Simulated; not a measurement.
TiO2: single-point calculation

System: TiO2 (slab, 15 atoms in the cell).
Method: DFT r2SCAN, scalar-relativistic, plane waves, PAW, no spin polarisation.

The structure derives from an entry of the Crystallography Open Database. Figures and captions count atoms from 1; the log counts them from 0 in places.

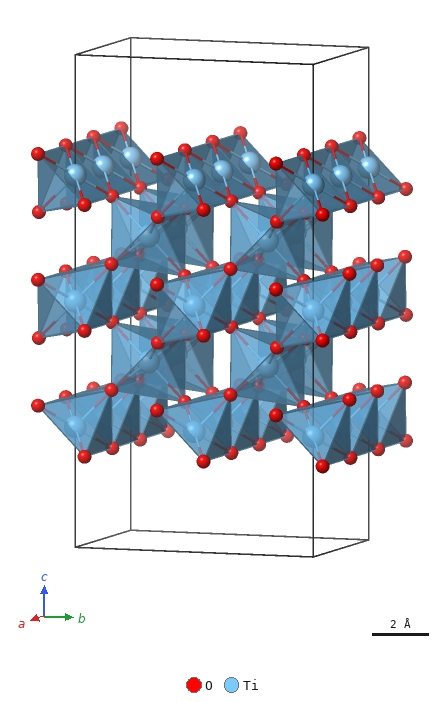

Figure 1. The input geometry (polyhedral view of the 2 × 2 repeat of the cell, with the vacuum cut short, seen slightly off an axis; polyhedra are completed across the faces of the cell).

**Input file**
```yaml
crystal:
  lattice:
    - [2.9535430805, 0.0, 0.0]
    - [0.0, 4.5969450471, 0.0]
    - [0.0, 0.0, 25.9900870575]
  atoms:
    - { symbol: O, position: [0.5, 0.1953685486, 0.2885715613] }
    - { symbol: Ti, position: [0.0, 0.0, 0.3231269854] }
    - { symbol: O, position: [0.5, 0.8046314514, 0.3576824096] }
    - { symbol: O, position: [0.0, 0.3046314514, 0.3770080686] }
    - { symbol: Ti, position: [0.5, 0.5, 0.4115634927] }
    - { symbol: O, position: [0.0, 0.6953685486, 0.4461189168] }
    - { symbol: O, position: [0.5, 0.1953685486, 0.4654445759] }
    - { symbol: Ti, position: [0.0, 0.0, 0.5] }
    - { symbol: O, position: [0.5, 0.8046314514, 0.5345554241] }
    - { symbol: O, position: [0.0, 0.3046314514, 0.5538810832] }
    - { symbol: Ti, position: [0.5, 0.5, 0.5884365073] }
    - { symbol: O, position: [0.0, 0.6953685486, 0.6229919314] }
    - { symbol: O, position: [0.5, 0.1953685486, 0.6423175904] }
    - { symbol: Ti, position: [0.0, 0.0, 0.6768730146] }
    - { symbol: O, position: [0.5, 0.8046314514, 0.7114284387] }
basis:
  ecutwfc: 500
kpoints:
  mp_grid: { grid: [9, 6, 1] }
hamiltonian:
  xc: r2scan
scf:
  occupations: { method: gaussian, width: 0.05 }
output:
  forces: true
  stress: true
  eigenvalues: true
efield:
  axis: 3
  dipole_correction: true
```

Run on 2 threads of Arm Neoverse V2, 24 GiB of memory available, shared host.

Launch command:
```bash
dft run input.yaml --threads 2 --pin off --max-ram 5120MiB --backend cpu --events-out ev --progress --plain --runs-dir out
```

**What the program printed**
```
Engine: dft, aarch64-unknown-linux-gnu
Pseudopotentials: kind: paw
Pseudopotential: O, paw, valence charge 6, recommended cutoff 500 eV (meta_gga), O.paw
Pseudopotential: Ti, paw, valence charge 12, recommended cutoff 500 eV (meta_gga), Ti.paw
Functional definition: r2SCAN
  parameter k0 = 0.174
  parameter k1 = 0.065
  parameter a1 = 4.9479
  exchange = r2scan_x(k0 = k0, k1 = k1, a1 = a1)
  correlation = r2scan_c
Crystal: 15 atoms, lattice volume = 352.875 Å³
Basis set: ecut = 500 eV, 8985 PW (Γ), exchange–correlation on 96×144×768 points (64 copies of the dense FFT grid, shifted against one another)
Bands: 75, of which v1, the nominal top of the filled ones, is band 60 counted from 1 (59 counted from 0)
Symmetry: 2 space group operations
k-points: 20 of 54 (time reversal used)
Non-local potential: O, projectors of the file, l = 0: 2, l = 1: 2, l = 2: 1
Non-local potential: Ti, projectors of the file, l = 0: 3, l = 1: 2, l = 2: 3, l = 3: 1
PAW form: soft (Blöchl's): semilocal exchange-correlation on the pseudo side does not see the compensation charge
PAW frozen core: O, regenerated for the run's functional (the file was generated under x = pbe(κ = 0.804, μ = 0.2195149727645171), c = pbe(β = 0.06672455060314922))
PAW frozen core: Ti, regenerated for the run's functional (the file was generated under x = pbe(κ = 0.804, μ = 0.2195149727645171), c = pbe(β = 0.06672455060314922))
PAW one-centre angular grid: O, 302 points (default); XC on 160 Gauss nodes
PAW one-centre angular grid: Ti, 590 points (default); XC on 160 Gauss nodes
Initial density: superposition of atomic densities (neutral atoms: chi_scale 0, normalization atom), corrected by the library's trained network
Initial wavefunctions: pseudopotential atomic-orbital guess
Functional: x = r2scan, c = r2scan; τ floored in thin density (d = 2e-4 eV/Å³)
SCF iter   1: F=—  HF=-18228.449610 eV  |F-HF|=—  |Δ(HF+E_count)|=         —  Δρ=2.03e-2  dr2=1.81e0  dr2_τ=9.50e-1  ethr=1.77e-3  p=0.000 e·Å  D=1.03e-13 V/Å  ΔV_dip=-0.00 eV  dr2_dipole=3.82e-11  V_vac-E_F(+/−)=6.34/6.34 eV  ⟨swp⟩=6.5  Hψ=6382  notcnv=0
efield: sawtooth ramp at fractional position 0.9500 (placed from the atoms, in the widest stretch of the axis that holds none; the zero of the levels goes with the place), width 0.1000; the density the first Hamiltonian is built on has a dipole p = 0.000 e·Å; the dipole correction subtracts the counter field D = 1.03e-13 V/Å, which shifts the + side's vacuum level by -0.00 eV against the − side's; the planar-averaged density in the ramp window peaks in size at 8.6e-6 e/Å³
preconditioner: auto → Resta (q_TF=auto, 2.279 Å⁻¹)  ε∞=3.9  [insulator: Δε(μ)=2.938 eV  Ē_g=10.338 eV  σ=0.050 eV  W_gap=1.00  n_scr=62 (ndim 8)  ℏωp=17.7 eV  f_vac=0.523  D(μ)=0.00/eV (n_scr^D=0)  ε∞_Penn≈3.9  vacuum switching on, ρ_ref=7.8e-3 e/Å³]
SCF iter   2: F=—  HF=-18228.564374 eV  |F-HF|=—  |Δ(HF+E_count)|=   1.15e-1  Δρ=1.73e-2  dr2=9.42e-1  dr2_τ=1.77e-1  ethr=1.51e-3  p=-0.000 e·Å  D=-8.49e-7 V/Å  ΔV_dip=0.00 eV  dr2_dipole=9.71e-10  V_vac-E_F(+/−)=6.67/6.67 eV  ⟨swp⟩=3.1  Hψ=3016  notcnv=0  defer=172
SCF iter   3: F=—  HF=-18228.434624 eV  |F-HF|=—  |Δ(HF+E_count)|=   1.30e-1  Δρ=3.61e-3  dr2=4.48e-2  dr2_τ=3.87e-3  ethr=7.85e-4  p=0.000 e·Å  D=1.51e-6 V/Å  ΔV_dip=-0.00 eV  dr2_dipole=5.45e-13  V_vac-E_F(+/−)=6.59/6.59 eV  ⟨swp⟩=2.2  Hψ=2100  notcnv=0  defer=172
SCF iter   4: F=—  HF=-18228.431412 eV  |F-HF|=—  |Δ(HF+E_count)|=   3.21e-3  Δρ=1.91e-3  dr2=8.67e-3  dr2_τ=1.45e-3  ethr=3.73e-5  p=0.000 e·Å  D=1.20e-6 V/Å  ΔV_dip=-0.00 eV  dr2_dipole=2.07e-11  V_vac-E_F(+/−)=6.67/6.67 eV  ⟨swp⟩=2.2  Hψ=2500  notcnv=0  defer=175
SCF iter   5: F=—  HF=-18228.432424 eV  |F-HF|=—  |Δ(HF+E_count)|=   1.01e-3  Δρ=7.26e-4  dr2=1.64e-3  dr2_τ=1.82e-4  ethr=7.22e-6  p=-0.000 e·Å  D=-5.41e-8 V/Å  ΔV_dip=0.00 eV  dr2_dipole=6.76e-13  V_vac-E_F(+/−)=6.69/6.69 eV  ⟨swp⟩=2.0  Hψ=1963  notcnv=0  defer=175
SCF iter   6: F=—  HF=-18228.432534 eV  |F-HF|=—  |Δ(HF+E_count)|=   1.10e-4  Δρ=2.75e-4  dr2=3.33e-4  dr2_τ=2.03e-5  ethr=1.37e-6  p=0.000 e·Å  D=1.22e-7 V/Å  ΔV_dip=-0.00 eV  dr2_dipole=4.31e-15  V_vac-E_F(+/−)=6.67/6.67 eV  ⟨swp⟩=3.1  Hψ=2958  notcnv=0  defer=175
SCF iter   7: F=—  HF=-18228.432525 eV  |F-HF|=—  |Δ(HF+E_count)|=   9.16e-6  Δρ=1.16e-4  dr2=6.11e-5  dr2_τ=2.82e-6  ethr=2.77e-7  p=0.000 e·Å  D=1.26e-7 V/Å  ΔV_dip=-0.00 eV  dr2_dipole=9.58e-13  V_vac-E_F(+/−)=6.66/6.66 eV  ⟨swp⟩=2.0  Hψ=1919  notcnv=0  defer=175
SCF iter   8: F=—  HF=-18228.432802 eV  |F-HF|=—  |Δ(HF+E_count)|=   2.77e-4  Δρ=2.54e-5  dr2=2.60e-6  dr2_τ=2.37e-7  ethr=5.09e-8  p=-0.000 e·Å  D=-7.44e-8 V/Å  ΔV_dip=0.00 eV  dr2_dipole=7.59e-13  V_vac-E_F(+/−)=6.66/6.66 eV  ⟨swp⟩=2.0  Hψ=1923  notcnv=0  defer=175
SCF iter   9: F=—  HF=-18228.432804 eV  |F-HF|=—  |Δ(HF+E_count)|=   2.44e-6  Δρ=1.68e-5  dr2=1.40e-6  dr2_τ=7.28e-8  ethr=2.17e-9  p=0.000 e·Å  D=1.10e-7 V/Å  ΔV_dip=-0.00 eV  dr2_dipole=2.36e-12  V_vac-E_F(+/−)=6.66/6.66 eV  ⟨swp⟩=2.1  Hψ=2172  notcnv=0  defer=175
SCF iter  10: F=—  HF=-18228.432805 eV  |F-HF|=—  |Δ(HF+E_count)|=   1.24e-7  Δρ=5.33e-6  dr2=1.45e-7  dr2_τ=1.20e-8  ethr=1.17e-9  p=-0.000 e·Å  D=-1.63e-7 V/Å  ΔV_dip=0.00 eV  dr2_dipole=3.99e-12  V_vac-E_F(+/−)=6.66/6.66 eV  ⟨swp⟩=2.0  Hψ=1933  notcnv=0  defer=175
SCF iter  11: F=-18228.432805 eV  HF=-18228.432805 eV  |F-HF|=1.74e-9  |Δ(HF+E_count)|=   5.23e-8  Δρ=2.68e-6  dr2=3.34e-8  dr2_τ=3.06e-9  ethr=8.33e-11  p=0.000 e·Å  D=2.15e-7 V/Å  ΔV_dip=-0.00 eV  dr2_dipole=5.96e-12  V_vac-E_F(+/−)=6.66/6.66 eV  ⟨swp⟩=12.7  Hψ=7102  notcnv=0
SCF 1 converged in 11 iterations: F = -18228.432805 eV  dr2 = 3.34e-8
  greatest PAW one-centre occupation: 1.000 electrons in one spin orbital (limit 2), on the Ti atom at site 10 (counted from 0), in its partial waves of l = 0
```

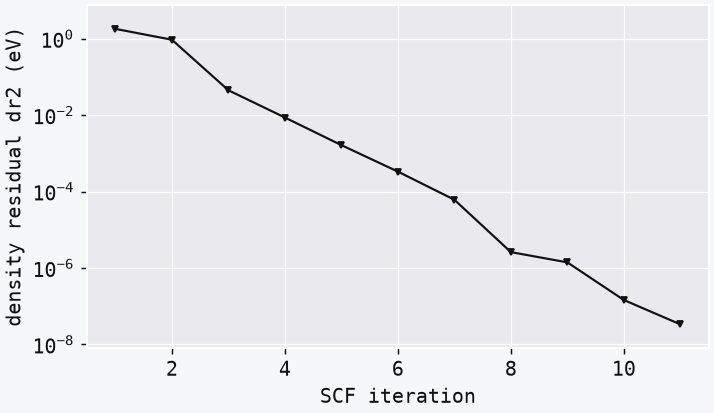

Figure 2. Convergence of the self-consistent field: density residual dr2 against the SCF iteration. The residual falls at every step.

```
SCF converged after 11 iterations
Free energy (F): -18228.432805 eV
Harris-Foulkes:  -18228.432805 eV  (|F-HF|=1.74e-9)
Internal energy: -18228.432805 eV  (E = F + TS)
E sigma→0 (E₀):  -18228.432805 eV
Fermi energy:    0.683100 eV
Dipole field:    D = -0.000002 V/Å  (p = -0.000004 e·Å, saw-weighted, corrected)
Work function:   Φ+ = 6.6597 eV   Φ− = 6.6596 eV
Levels:          The Fermi level and band energies are counted from a zero that moves with the ramp; work functions are not
--- Per-component energies (eV) ---
  E_band       = -2175.002059
  E_kinetic    = 3116.841996
  E_local      = -136798.981668  (includes V_loc(G=0)·N_el)
  E_nonlocal   = 481.493799
  E_hartree    = 66941.606864
  E_xc         = -1203.029040
  E_vxc        = -1728.865971  (∫ρ·V_xc dr)
  E_paw        = -6867.554406  (= ΣΔE_a)
  E_vpaw       = -1243.997947  (= ΣTr[D̂ρ^β])
  E_aug_tail   = 0.011625  (compensation charges beyond the density's cutoff)
  E_vtau       = 115.307784  (kinetic-family band-sum trace: ∫τ·v_τ [+ j·A + Jᵃ·Aᵃ] dr)
  E_efield     = 0.000000  (sawtooth field / dipole correction)
  E_vefield    = 0.000000  (∫n·V_field dr)
  E_ewald      = 56102.764720
  E_core_change = -1.586695  (= ΣΔE_core)
  E_smearing   = -0.000000  (= −TS)
  E_closure    = -0.000000  (closes the sum)
  Σ components = -18228.432805   (vs F -18228.432805, Δ=0.00e0)
--- Forces (eV/Å), atoms counted from 1 ---
  atom   1  O      0.00000000    -2.39876360     1.06467994
  atom   2  Ti     0.00000000     4.02239333    -0.58642617
  atom   3  O      0.00000000    -1.15077611    -0.07439433
  atom   4  O      0.00000000    -0.47155626    -0.32762477
  atom   5  Ti     0.00000000     0.09844912    -0.04959592
  atom   6  O      0.00000000    -0.07206830    -0.07567150
  atom   7  O      0.00000000    -0.03546085     0.03504011
  atom   8  Ti     0.00000000     0.00000018    -0.00000080
  atom   9  O      0.00000000     0.03546042    -0.03503933
  atom  10  O      0.00000000     0.07206822     0.07567171
  atom  11  Ti     0.00000000    -0.09844859     0.04959429
  atom  12  O      0.00000000     0.47155451     0.32762385
  atom  13  O      0.00000000     1.15077512     0.07439599
  atom  14  Ti     0.00000000    -4.02239358     0.58642063
  atom  15  O      0.00000000     2.39876089    -1.06467659
  max |Σ_I F_I| component: 5.50e-6 eV/Å
--- Stress (GPa, compression-positive) ---
       -3.482827       0.000000       0.000000
        0.000000      -2.159004       0.327810
        0.000000       0.327810      -1.492352
  P = ⅓ Tr σ = -2.3781 GPa (-23.781 kbar)
--- Band table (eV; the first three rows and the last of 20) ---
  k-point 0: bands = ["-59.5304", "-59.5218", "-59.5174", "-59.2580", "-59.2580", "-34.7728", "-34.7610", "-34.7399", "-34.6568", "-34.6420", "-34.6236", "-34.5602", "-34.5521", "-34.5417", "-34.5401", "-34.5324", "-34.3861", "-34.3858", "-34.1647", "-34.1647", "-19.4969", "-19.1367", "-18.6645", "-18.3837", "-18.3442", "-17.9101", "-17.8641", "-17.7809", "-16.7465", "-16.7424", "-6.0178", "-5.7085", "-5.5831", "-5.1672", "-4.9835", "-4.8393", "-4.4252", "-4.3242", "-4.2950", "-4.2923", "-3.8141", "-3.8136", "-3.4562", "-3.2735", "-3.2017", "-3.0888", "-2.3577", "-2.0669", "-2.0106", "-1.6955", "-1.5593", "-1.5477", "-1.3173", "-1.2987", "-0.9402", "-0.9200", "-0.8609", "-0.8476", "-0.5664", "-0.5429", "1.9379", "2.2580", "2.3417", "2.5858", "2.5898", "2.6440", "2.8206", "2.9065", "2.9158", "2.9403", "2.9745", "3.1099", "3.6751", "3.8999", "3.9845"]
  k-point 1: bands = ["-59.5296", "-59.5218", "-59.5181", "-59.2580", "-59.2580", "-34.7753", "-34.7631", "-34.7406", "-34.6574", "-34.6410", "-34.6227", "-34.5586", "-34.5521", "-34.5413", "-34.5396", "-34.5339", "-34.3859", "-34.3855", "-34.1647", "-34.1647", "-19.4155", "-19.1032", "-18.6943", "-18.3892", "-18.3688", "-17.9424", "-17.8491", "-17.8279", "-16.7514", "-16.7494", "-5.9600", "-5.7791", "-5.5313", "-5.0636", "-4.9196", "-4.8265", "-4.3388", "-4.3374", "-4.3034", "-4.2971", "-3.8214", "-3.8160", "-3.4140", "-3.3136", "-3.0684", "-2.9510", "-2.3160", "-2.0627", "-2.0143", "-1.8587", "-1.6899", "-1.5778", "-1.4511", "-1.3174", "-1.1086", "-0.9422", "-0.9101", "-0.9093", "-0.6858", "-0.6178", "1.9510", "2.1844", "2.3485", "2.5931", "2.6482", "2.7513", "2.8159", "2.9027", "2.9134", "2.9215", "2.9722", "3.2171", "3.7122", "3.9619", "4.0473"]
  k-point 2: bands = ["-59.5275", "-59.5217", "-59.5201", "-59.2580", "-59.2580", "-34.7802", "-34.7672", "-34.7420", "-34.6586", "-34.6390", "-34.6210", "-34.5547", "-34.5519", "-34.5406", "-34.5386", "-34.5376", "-34.3854", "-34.3850", "-34.1648", "-34.1648", "-19.1958", "-19.0205", "-18.7663", "-18.4755", "-18.4418", "-17.9679", "-17.8921", "-17.8476", "-16.7628", "-16.7623", "-5.9003", "-5.8140", "-5.5374", "-5.0116", "-4.8482", "-4.4207", "-4.3648", "-4.3248", "-4.3058", "-3.9780", "-3.8319", "-3.8233", "-3.3443", "-3.2277", "-2.9628", "-2.7174", "-2.4706", "-2.2735", "-2.1796", "-1.9280", "-1.9024", "-1.7754", "-1.7016", "-1.4217", "-1.2260", "-0.9848", "-0.9702", "-0.9557", "-0.9309", "-0.7771", "1.9278", "2.1709", "2.2945", "2.5998", "2.6561", "2.8157", "2.8507", "2.9038", "2.9076", "2.9743", "3.1479", "3.4531", "3.7764", "3.9520", "4.0254"]
  k-point 19: bands = ["-59.4859", "-59.4817", "-59.4817", "-59.2182", "-59.2182", "-35.0137", "-35.0068", "-34.9987", "-34.6568", "-34.6510", "-34.6412", "-34.6173", "-34.6162", "-34.6092", "-34.5789", "-34.5772", "-34.5167", "-34.5166", "-34.2806", "-34.2806", "-18.5309", "-18.4825", "-18.4173", "-18.2403", "-18.1500", "-18.0299", "-17.9129", "-17.9032", "-16.6832", "-16.6831", "-5.4066", "-5.3917", "-5.2663", "-5.0653", "-4.8333", "-4.7883", "-4.5118", "-4.4635", "-4.2332", "-4.2121", "-3.8816", "-3.6510", "-3.6496", "-3.2225", "-3.2096", "-3.0518", "-2.7174", "-2.6563", "-2.3670", "-2.1185", "-1.9678", "-1.6911", "-1.6421", "-1.3923", "-1.3840", "-1.2618", "-1.1994", "-1.1306", "-0.8560", "-0.8392", "2.0616", "2.0975", "2.3178", "2.4324", "2.5393", "3.1802", "3.1864", "3.2141", "3.3567", "3.3852", "3.5092", "3.5206", "3.6995", "3.7221", "3.8717"]
```

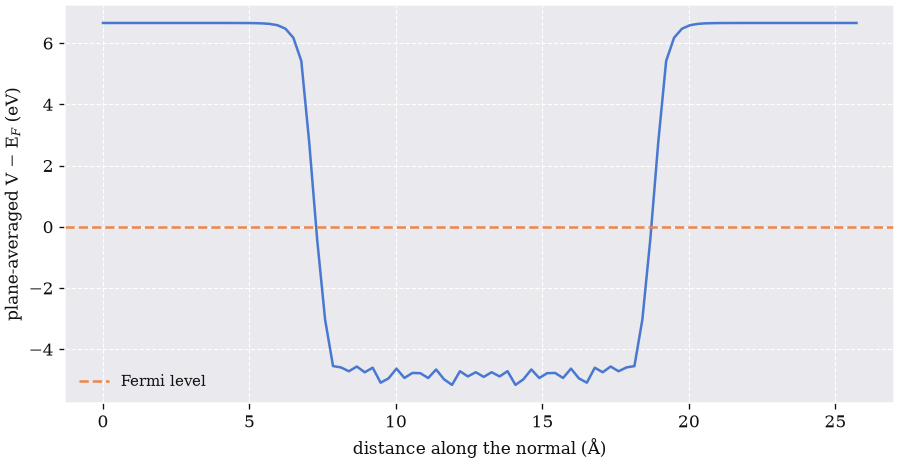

Figure 3. Plane average of the electrostatic potential energy of an electron across the cell, from the Fermi level. The vacuum level lies 6.66 eV above the Fermi level.

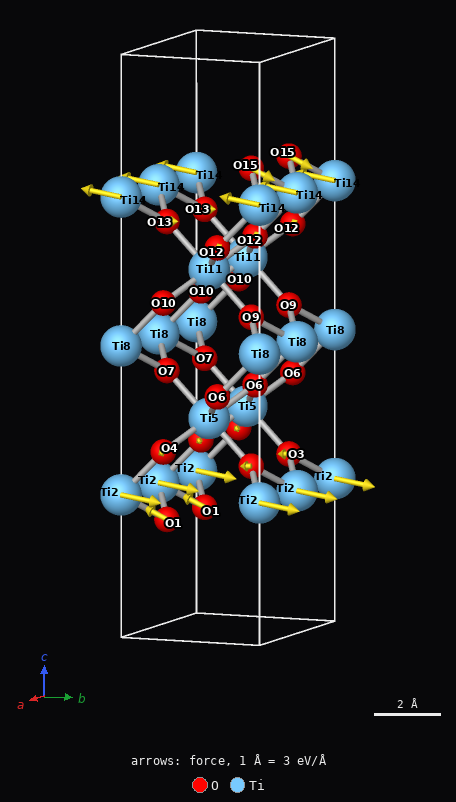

Figure 4. Forces on the atoms as yellow arrows (ball-and-stick view of the 2 × 1 repeat of the cell, with the vacuum cut short, seen slightly off an axis; atoms are numbered from 1 in the order of the input); the smallest are left out. The largest act on Ti2, Ti14 (4.06 eV/Å); O1, O15 (2.62 eV/Å). The geometry is not a stationary point of this energy.

**Key numbers**

| quantity | value |
| --- | --- |
| outcome | converged |
| electrons treated | 120 |
| free energy | −18228.4328 eV |
| vacuum level above the Fermi level, top face | 6.66 eV |
| vacuum level above the Fermi level, bottom face | 6.66 eV |
| Fermi energy | 0.683 eV |
| gap on the k-point mesh | 2.45 eV |
| vacuum level above the Fermi level (upper face) | 6.66 eV |
| largest force (length of the vector) | 4.065 eV/Å |
| wall time | 70 s (CPU time 2.3 min) |
| peak memory | 1.4 GiB |
